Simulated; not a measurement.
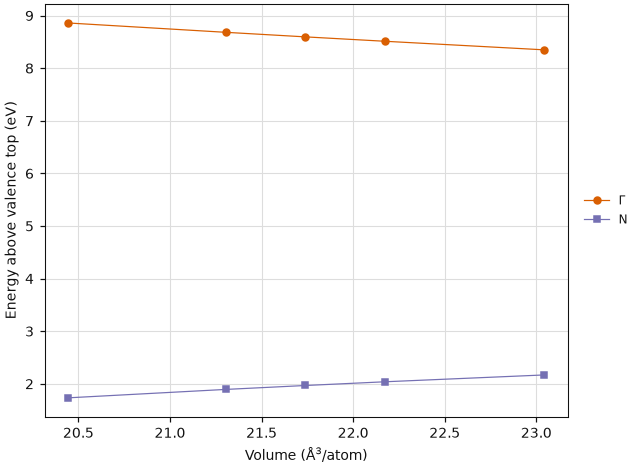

Lowest conduction level at Γ, counted from the valence-band top at N, and the lowest one over the whole k mesh, at N. In reduced coordinates of the cell that was run, N is (0, 0.5, 0).

System: TlF, space group I4/mmm (No. 139), 2 atoms in the primitive cell. The cell is scaled at fixed shape and fractional positions. At 21.74 Å³/atom, a = 3.771 Å, c = 6.115 Å (tetragonal axes). Computed with an electronic-structure code: PBE, all-electron LAPW, no spin polarisation, no spin-orbit coupling, 10×10×10 k mesh, Fermi-Dirac smearing of 0.02 eV.

How does each level move from 20.45 Å³/atom to 23.04 Å³/atom?

Γ falls by 0.51 eV and N rises by 0.44 eV.

What are the deformation potentials dE/d ln V?

Straight lines against ln V have slopes of −4.3 eV at Γ and +3.6 eV at N.

The values:
| volume | Γ (eV) | N (eV) | pressure (GPa) |
| --- | --- | --- | --- |
| 20.45 Å³/atom | 8.86 | 1.73 | 6.6 |
| 21.30 Å³/atom | 8.68 | 1.89 | 4.4 |
| 21.74 Å³/atom | 8.60 | 1.97 | 3.4 |
| 22.17 Å³/atom | 8.51 | 2.04 | 2.6 |
| 23.04 Å³/atom | 8.35 | 2.17 | 1.1 |

Spin-orbit coupling is left out, which matters for Tl.

Timing: 5 timed runs behind this (inputs of 2 atoms) took 19 to 27 s of wall time each (median 21 s), on one thread of Intel Xeon 6975P-C (Granite Rapids). Launch command: `dft run input.yaml --threads 1 --pin off --max-ram 2048MiB --backend cpu --events-out ev --progress --plain --runs-dir out`. The hosts were shared, and the program was a development build.
